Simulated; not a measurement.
A periodic structure is given below.

```
Os Cl
1.0
     7.92900    0.00000    0.00000
     0.00000    8.32600    0.00000
     0.00000    0.00000    3.56000
Os Cl
2 8
Cartesian
  0.0000 0.0000 0.0000
  3.9645 4.1630 0.0000
  3.9645 5.7399 1.7800
  3.9645 2.5861 1.7800
  2.2614 0.0000 0.0000
  5.6676 0.0000 0.0000
  0.0000 1.5769 1.7800
  0.0000 6.7491 1.7800
  6.2259 4.1630 0.0000
  1.7031 4.1630 0.0000
```

### Summarise the structure in words.

Composition: OsCl4. It is base-centred orthorhombic, space group Cmmm (No. 65). Counting shared atoms by their share gives 2 Os, 8 Cl, or 10 atoms. About every Os there are six Cl in an octahedral arrangement at 2.26 to 2.38 Å. Cl takes two kinds of site: 4j with two Os in a bent arrangement at 2.38 Å; 4g with one Os at 2.26 Å. The bonds build OsCl4 chains along [001].

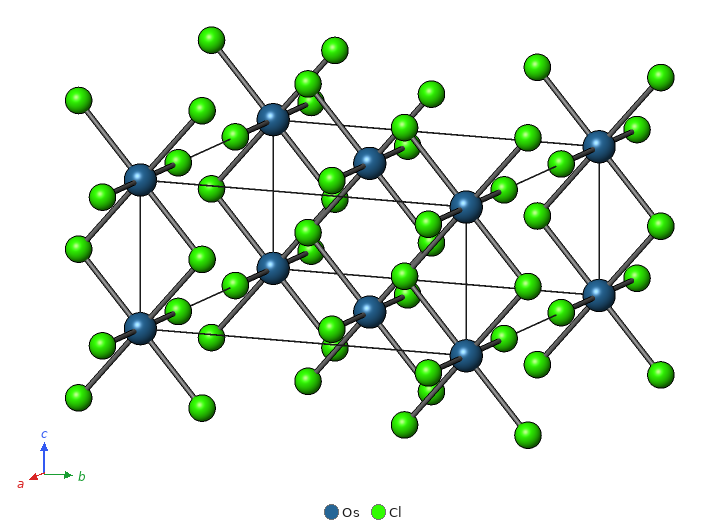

Ball-and-stick representation of a periodic structure, projected slightly off an axis. The conventional unit cell is drawn as a box. Some atoms of the next cells are drawn as well.

Origin of the cell: a structure as deposited in the Crystallography Open Database. Earlier steps of the study may have refined or changed the cell and positions. It was run through an electronic-structure code as a DFT input.

The run behind this (5 atoms in its input) took 2.2 min of wall time on 2 threads (processor not recorded). The program was a development build.
